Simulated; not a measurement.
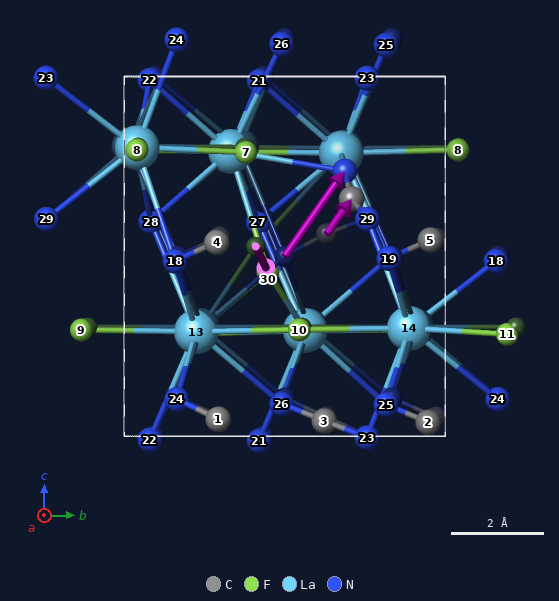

This is a relaxation of a defect cell of composition LaCN2F. The starting structure is drawn faded, the final one solid; purple arrows show the displacements, at their true length.

The picture is a ball-and-stick view of the cell of the calculation (origin shifted), seen along the a axis.

Atoms near the defect were shaken at random by about 0.04 Å in each direction, so part of the fall in energy undoes that.

Method: DFT PBE, scalar-relativistic, plane waves, PAW. Settings: plane-wave cutoff 420 eV; k-point mesh 2 × 2 × 2; occupations gaussian; smearing width 0.02 eV; mesh shifted by (0.5, 0.5, 0.5); no spin polarisation; atoms relaxed in a fixed cell; force threshold 0.03 eV/Å; at most 40 steps.

Question: What did the optimiser do to the structure, and how much energy did it gain?

Answer: Over 19 accepted moves (22 points after the start) the energy falls by 5.981 eV per cell of the calculation. The largest force component goes from 6.2 to 0.0099 eV/Å. The line search rejected the trial steps at points 18, 20 of the run, counted from 0. 1 step only repeated the SCF at the same geometry. The atom that moves furthest is an N atom (2.39 Å roughly along [−1 2 3]). Largest moves by element: N 2.39 Å, F 2.13 Å, C 1.02 Å, La 0.25 Å. The cell stays as it was. Near-neighbour distances that change, for instance: La–N 2.616 → 5.131 Å, F–La 4.559 → 2.412 Å, La–N 4.788 → 3.148 Å, La–N 4.402 → 2.848 Å. New near contacts form, among them: F–La (3.57 → 2.85 Å), F–La (4.56 → 2.41 Å), La–N (4.40 → 2.85 Å), La–N (4.79 → 3.15 Å). Near contacts open, among them: La–N (2.62 → 3.80 Å), La–N (2.62 → 5.13 Å). Among the angles between lasting bonds that change: C–N–La 119.2° → 73.0°, C–N–La 101.5° → 133.0°, La–F–La 128.4° → 134.9°. The run took 2.6 min on 8 threads of Arm Neoverse V1, on a shared host, peak memory 1.3 GiB.

Limits of the set-up: the periodic images lie only 7.3 Å apart, so the values are limited by the cell's size.
